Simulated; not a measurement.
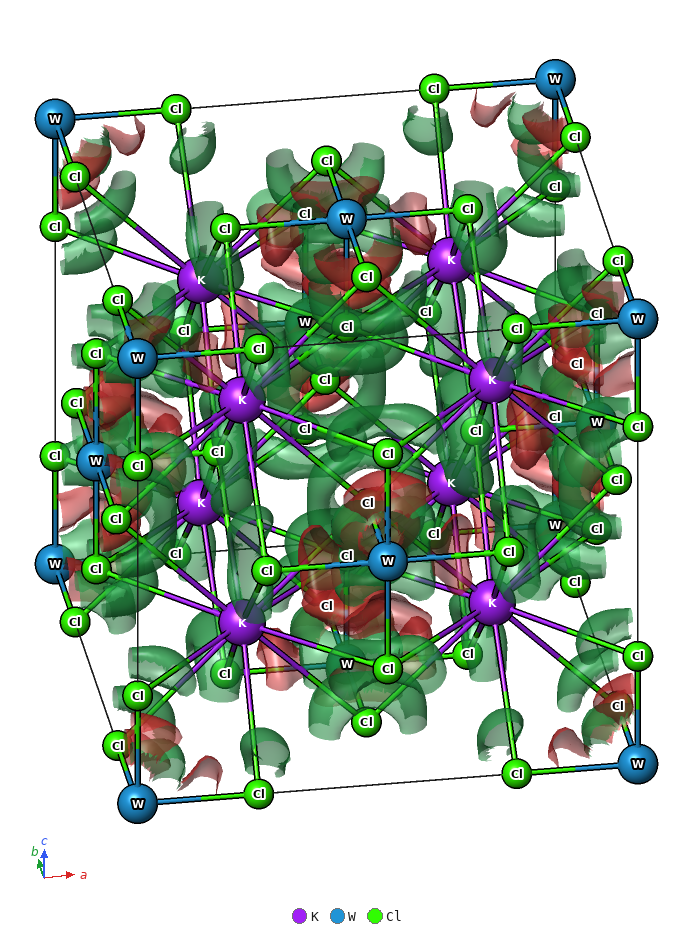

*K$_{2}$WCl$_{6}$. Density of the crystal less the densities of its K sublattice and of the rest (W and Cl), each computed alone with the atoms in place (the rest with spin, the K sublattice without): green surfaces at +0.01 and red ones at −0.01 e/Å³, in the conventional cell seen at an oblique angle (the regions close to the nuclei are left out). Cores are masked to 1.0 Å (K), 1.0 Å (W) and 0.7 Å (Cl).*

Space group Fm-3m; not relaxed (largest force 0.4 eV/Å); the calculation finds a residual pressure of about −3 GPa at this fixed cell; spin-polarised. Net moment 2.0 μB in the 9-atom cell of the calculation; other magnetic orders weren't tried. The cell comes from a database of computed structures, not from a measurement.

Method: DFT LDA, scalar-relativistic, plane waves, PAW.

In a PAW calculation such maps are meaningful between the atoms, not at the nuclei.

```yaml
crystal:
  lattice:
    - [9.83692, 0.00000, 0.00000]
    - [0.00000, 9.83692, 0.00000]
    - [0.00000, 0.00000, 9.83692]
  atoms:
    - { symbol: K, position: [0.75000, 0.25000, 0.25000] }
    - { symbol: K, position: [0.25000, 0.75000, 0.25000] }
    - { symbol: K, position: [0.25000, 0.25000, 0.75000] }
    - { symbol: K, position: [0.75000, 0.75000, 0.75000] }
    - { symbol: K, position: [0.25000, 0.25000, 0.25000] }
    - { symbol: K, position: [0.75000, 0.75000, 0.25000] }
    - { symbol: K, position: [0.75000, 0.25000, 0.75000] }
    - { symbol: K, position: [0.25000, 0.75000, 0.75000] }
    - { symbol: W, position: [0.00000, 0.00000, 0.00000] }
    - { symbol: W, position: [0.50000, 0.50000, 0.00000] }
    - { symbol: W, position: [0.50000, 0.00000, 0.50000] }
    - { symbol: W, position: [0.00000, 0.50000, 0.50000] }
    - { symbol: Cl, position: [0.50000, 0.00000, 0.25793] }
    - { symbol: Cl, position: [0.00000, 0.50000, 0.25793] }
    - { symbol: Cl, position: [0.00000, 0.00000, 0.75793] }
    - { symbol: Cl, position: [0.50000, 0.50000, 0.75793] }
    - { symbol: Cl, position: [0.00000, 0.24207, 0.00000] }
    - { symbol: Cl, position: [0.50000, 0.74207, 0.00000] }
    - { symbol: Cl, position: [0.50000, 0.24207, 0.50000] }
    - { symbol: Cl, position: [0.00000, 0.74207, 0.50000] }
    - { symbol: Cl, position: [0.24207, 0.00000, 0.00000] }
    - { symbol: Cl, position: [0.74207, 0.50000, 0.00000] }
    - { symbol: Cl, position: [0.74207, 0.00000, 0.50000] }
    - { symbol: Cl, position: [0.24207, 0.50000, 0.50000] }
    - { symbol: Cl, position: [0.50000, 0.25793, 0.00000] }
    - { symbol: Cl, position: [0.00000, 0.75793, 0.00000] }
    - { symbol: Cl, position: [0.00000, 0.25793, 0.50000] }
    - { symbol: Cl, position: [0.50000, 0.75793, 0.50000] }
    - { symbol: Cl, position: [0.75793, 0.00000, 0.00000] }
    - { symbol: Cl, position: [0.25793, 0.50000, 0.00000] }
    - { symbol: Cl, position: [0.25793, 0.00000, 0.50000] }
    - { symbol: Cl, position: [0.75793, 0.50000, 0.50000] }
    - { symbol: Cl, position: [0.00000, 0.00000, 0.24207] }
    - { symbol: Cl, position: [0.50000, 0.50000, 0.24207] }
    - { symbol: Cl, position: [0.50000, 0.00000, 0.74207] }
    - { symbol: Cl, position: [0.00000, 0.50000, 0.74207] }
```

Question: What does the difference density show?

Answer: Over the whole cell, outside the masked cores, the largest gain lies at the edge of the masked core of W, and the largest loss lies at the edge of the masked core of W.
- About 0.4 e is rearranged for each K atom.
- By Bader's partition K carries +0.87 e, so it gives electrons to the rest.

Question: How much energy binds the K sublattice to the rest, with both frozen?

Answer: E(crystal) − E(K sublattice) − E(rest) is −3.9 eV for each K atom (negative: bound). The references are the frozen sublattices, not the elements, so this isn't a formation energy. A moment in a sublattice run without spin would make it less negative.

Run times: 73 s (whole crystal), 48 s (the rest) and 5.2 s (sublattice K), on 2 threads of Arm Neoverse N1 (shared host).
